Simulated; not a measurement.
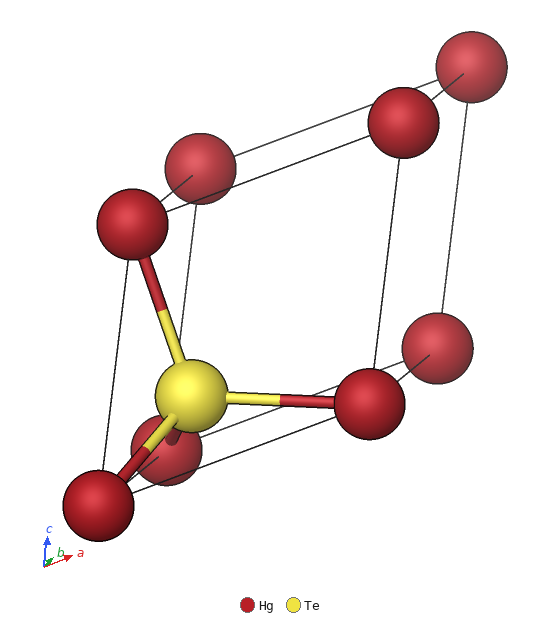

Figure: ball-and-stick view slightly off an axis. Thin lines show the simulation cell, with boundary atoms drawn in all their periodic places.

```xyz
2
Lattice="0.0000 3.2855 3.2855 3.2855 0.0000 3.2855 3.2855 3.2855 0.0000" Properties=species:S:1:pos:R:3 pbc="T T T"
Hg    0.0000    3.2855    3.2855
Te    1.6428    1.6428    1.6428
```

Method: DFT r2SCAN, scalar-relativistic, plane waves, PAW; wavefunction cutoff 500 eV, 12×12×12 k-mesh, Gaussian smearing of 0.1 eV, no spin polarisation.

What net charge does each kind of atom have (Bader)?

Hg +0.18 e; Te -0.18 e. Little charge moves, as in a metallic or covalent solid.

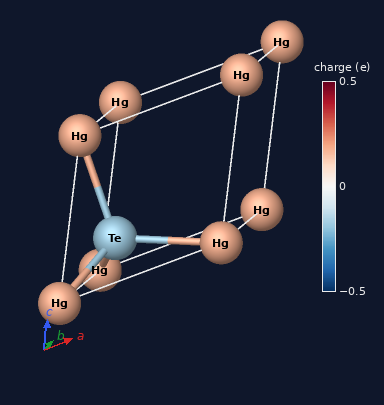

The atoms coloured by those charges.

The initial geometry was a structure as deposited in the Crystallography Open Database. Earlier steps of the study may have refined or changed the cell and positions. It was the input of a calculation with the program.

A run of the r2SCAN single point behind this (2 atoms in its input) needed 1.8 min of wall time on one thread of Arm Neoverse V1, with a peak memory of 0.63 GiB. The host was shared, and the program was a development build.
